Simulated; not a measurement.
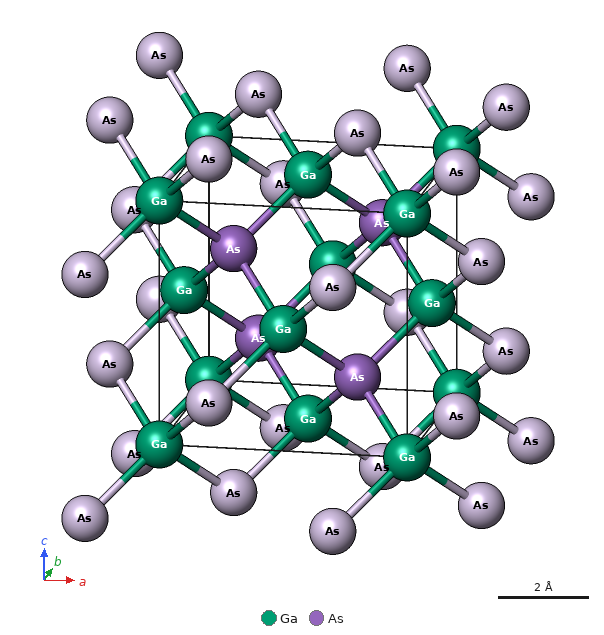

View slightly off an axis, drawn as a ball-and-stick model. Atoms at the boundary of the conventional unit cell (the box) are drawn once for each face, edge or corner they touch. Atoms just outside the outline that bond to atoms inside are added, in fainter colours.

GaAs, zinc blende (sphalerite type), space group F-43m (No. 216), a = 5.666 Å, b = 5.666 Å, c = 5.666 Å, α = 90.00°, β = 90.00°, γ = 90.00°. It derives from a structure based on an entry of the Crystallography Open Database. Earlier steps of the study may have refined or changed the cell and positions. A calculation with the program used it as input.

This one geometry was computed with an electronic-structure code (DFT, plane waves, PAW) at three levels of theory: HSE06, PBE and r2SCAN. It was relaxed beforehand with r2SCAN.

Which level gives the highest pressure at this volume, and what does that say about its equilibrium volume?

Highest: PBE (2.8 GPa), which points to the largest equilibrium volume. Lowest, with the smallest volume: r2SCAN (0.0 GPa). Levels within 0.5 GPa of each other can't be told apart.

How does the band gap change with the level of theory?

PBE: a gap of 0.47 eV, direct; r2SCAN: a gap of 0.96 eV, direct; HSE06: a gap of 1.36 eV, direct.

Collect the results in a table.

| level | cutoff (eV) | k-mesh of the run's cell | gap (eV) | pressure (GPa) |
| --- | --- | --- | --- | --- |
| HSE06 | 420 | 6×6×6 | 1.36 | 0.6 |
| PBE | 420 | 8×8×8 | 0.47 | 2.8 |
| r2SCAN | 500 | 8×8×8 | 0.96 | 0.0 |

Gaps are taken on the k-mesh, the band path or extra points of each run.

Wall-clock times with 2 atoms in the input: PBE single point, 1.1 s; r2SCAN single point, 2.1 s; HSE06 single point, 37 s. They ran on 4 threads of Arm Neoverse V1. Launch command: `dft run input.yaml --threads 4 --pin off --max-ram 5529MiB --backend cpu --events-out ev --progress --plain --runs-dir out`. Each time covers all that its run computed. The hosts were shared, so the times are rough. The program was a development build.
